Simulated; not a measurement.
The cell of CdBr2 (R-3m, No. 166). Source of the atomic positions: coordinates from a relaxation with DFT PBE+D3(BJ), scalar-relativistic, plane waves, PAW.

```cif
data_structure
_symmetry_space_group_name_H-M 'P 1'
_symmetry_Int_Tables_number 1
_cell_length_a 4.0007
_cell_length_b 4.0007
_cell_length_c 18.8981
_cell_angle_alpha 90.000
_cell_angle_beta 90.000
_cell_angle_gamma 120.000
_cell_volume 261.96
loop_
_atom_site_label
_atom_site_type_symbol
_atom_site_fract_x
_atom_site_fract_y
_atom_site_fract_z
_atom_site_occupancy
Cd1 Cd 0.00000 0.00000 0.00000 1
Br1 Br 0.33333 0.66667 0.91668 1
Br2 Br 0.00000 0.00000 0.74998 1
Cd2 Cd 0.66667 0.33333 0.33333 1
Br3 Br 0.00000 0.00000 0.25002 1
Br4 Br 0.66667 0.33333 0.08332 1
Cd3 Cd 0.33333 0.66667 0.66667 1
Br5 Br 0.66667 0.33333 0.58335 1
Br6 Br 0.33333 0.66667 0.41665 1
```

### Take as void every point where the procrystal density (the sum of the densities of spherically averaged neutral Hartree-Fock atoms) is below 0.002 e/bohr³. From Rb on the atoms have core potentials, so only their outer electrons count. What do the voids look like?

The voids take about 2.4 % of the cell (6.3 Å³ of 262.0 Å³) and are bounded by about 26 Å² of surface per cell. They are isolated pockets that do not connect across cells.

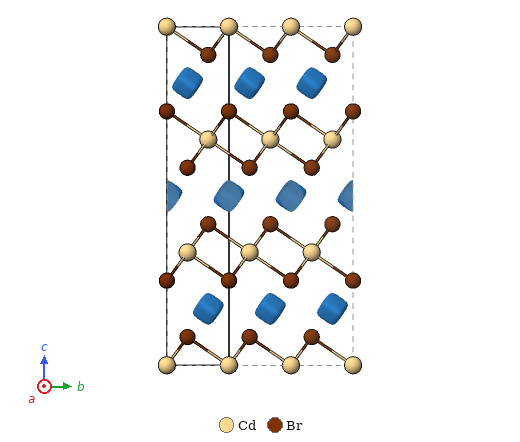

The voids drawn in 3×3×1 cells, view along the a axis. Pale faces close the region where the drawn box cuts it.

A run of the PBE+D3(BJ) cell relaxation behind this (3 atoms in its input) took 4.5 s of wall time on 2 threads of Intel Xeon 6975P-C (Granite Rapids), with a peak memory of 0.42 GiB. The command was `dft run input.yaml --threads 2 --pin off --max-ram 6144MiB --backend cpu --events-out ev --progress --plain --runs-dir out`. The host was shared, and the program was a development build.
